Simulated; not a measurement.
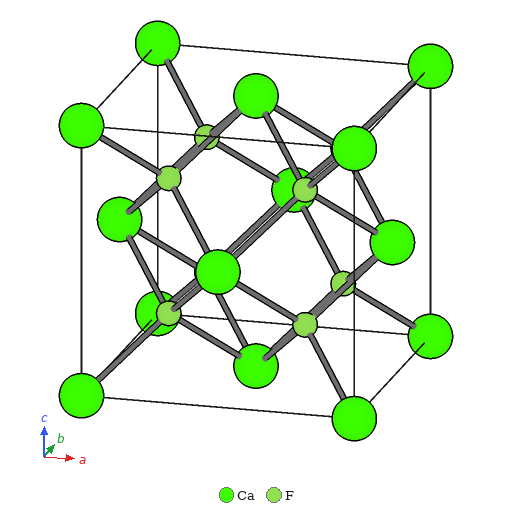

System: CaF₂, space group Fm-3m (No. 225). The picture shows the conventional cell.

Starting cell:
```
CELL_PARAMETERS angstrom
0.00000 2.73125 2.73125
2.73125 0.00000 2.73125
2.73125 2.73125 0.00000
ATOMIC_POSITIONS crystal
Ca 0.00000 0.00000 0.00000
F 0.25000 0.25000 0.25000
F 0.75000 0.75000 0.75000
```

One of the inputs:
```
crystal:
  lattice:
    - [0.0, 2.7403239869, 2.7403239869]
    - [2.7403239869, 0.0, 2.7403239869]
    - [2.7403239869, 2.7403239869, 0.0]
  atoms:
    - { symbol: Ca, position: [0.0, 0.0, 0.0] }
    - { symbol: F, position: [0.25, 0.25, 0.25] }
    - { symbol: F, position: [0.75, 0.75, 0.75] }
kpoints:
  mp_grid: { grid: [8, 8, 8] }
scf:
  occupations: { method: fermi_dirac, width: 0.02 }
hamiltonian:
  xc: pbesol
  pseudopotentials: { kind: all_electron, datasets: crystal }
output:
  forces: true
  stress: true
  eigenvalues: true
  efg: { contact_densities: true }
```

Command:
```bash
dft run input.yaml --threads 1 --pin off --max-ram 6144MiB --backend cpu --events-out ev --progress --plain --runs-dir out
```

Computed with an electronic-structure code: periodic Kohn-Sham DFT of a crystal at fixed atoms, scaled to the stated factor times the given cell; pressure positive in compression. Level: PBEsol.

- method: all-electron PAW
- relativity: scalar
- k mesh: 8×8×8
- occupations: Fermi–Dirac
- smearing width: 0.02 eV
- nucleus: Gaussian

V(given) is 13.58 Å³/atom.

Predict the pressure against V/V(given). The V/V(given) takes the values 0.98, 0.99, 1.00, 1.01, 1.04, 1.06.

The pressure falls from −0.258 GPa at V/V(given) 0.98 to −5.856 GPa at 1.06.

```tsv
V/V(given)	pressure (GPa)
0.98	-0.258
0.99	-1.104
1.00	-1.904
1.01	-2.659
1.04	-4.685
1.06	-5.856
```

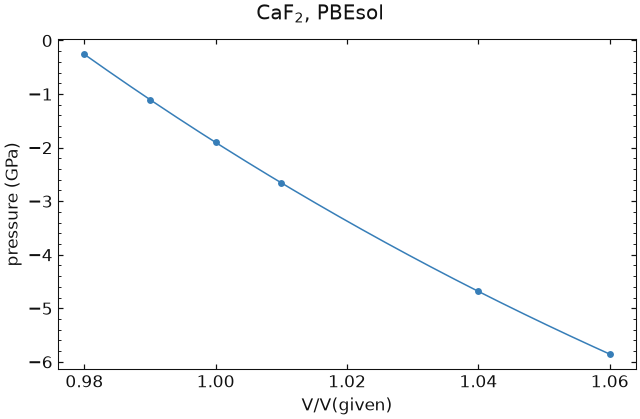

Keep in mind: the volumes run don't bracket the minimum of the energy, so any equilibrium value is extrapolated.

Run times: 6 timed runs behind this (inputs of 3 atoms) took 3.8 to 8.2 s of wall time each (median 3.9 s), on one thread of Arm Neoverse V1. The hosts were shared, so the times are rough. The program was a development build.
